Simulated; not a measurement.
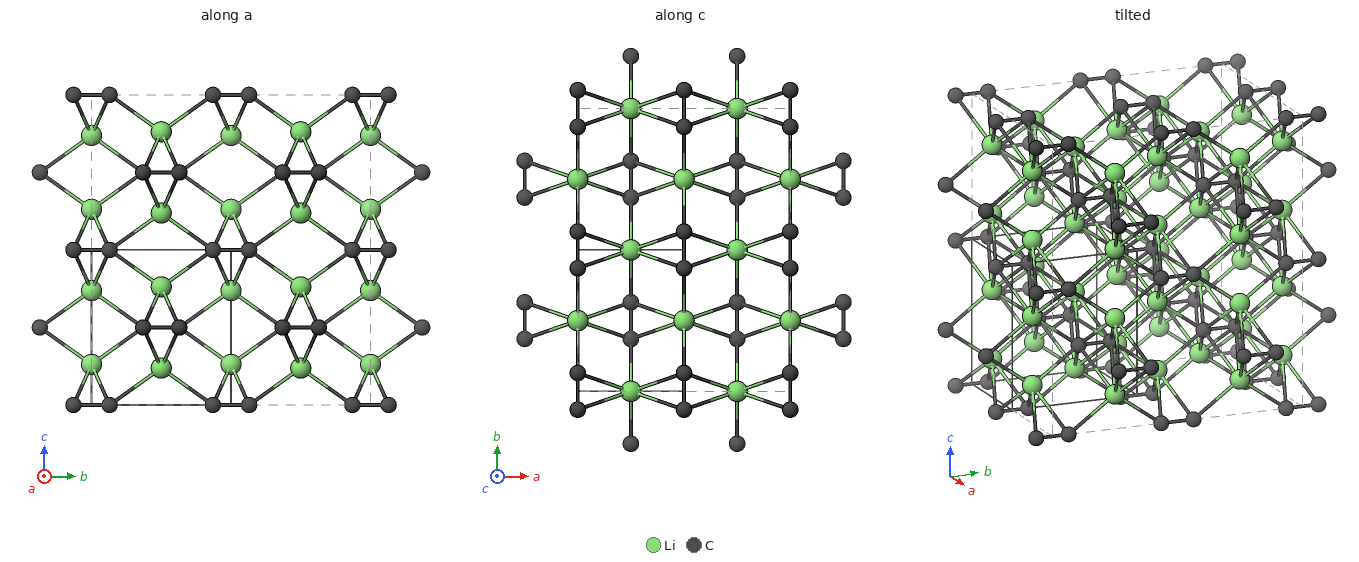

Crystal structure, ball-and-stick style, seen along the a axis, along the c axis and slightly off an axis. The picture spans 2×2×2 cells, one conventional unit cell being drawn with solid lines. A few atoms beyond the faces are included. Cell: a = 3.612 Å, b = 4.807 Å, c = 5.344 Å, α = 90.00°, β = 90.00°, γ = 90.00°.

What structure is drawn here?

- Its composition is LiC.
- Space group: Immm (No. 71). Lattice: body-centred orthorhombic.
- The cell holds 8 atoms (4 Li, 4 C), Z = 4.
- The coordination shell of Li holds six C at about 2.2 to 2.4 Å. Each C atom is coordinated by six Li and one C (about 2.2 to 2.4 Å to Li, 1.2 Å to C).
- The bonds build a three-dimensional framework.

The model was built from a structure listed in the Materials Project. Relaxation method: DFT, HSE06, plane waves, PAW.

A run of the HSE06 relaxation behind this (4 atoms in its input) took 2.7 min on 2 threads of Arm Neoverse N1, with a peak memory of 1.4 GiB. The host was shared, and the program was a development build.
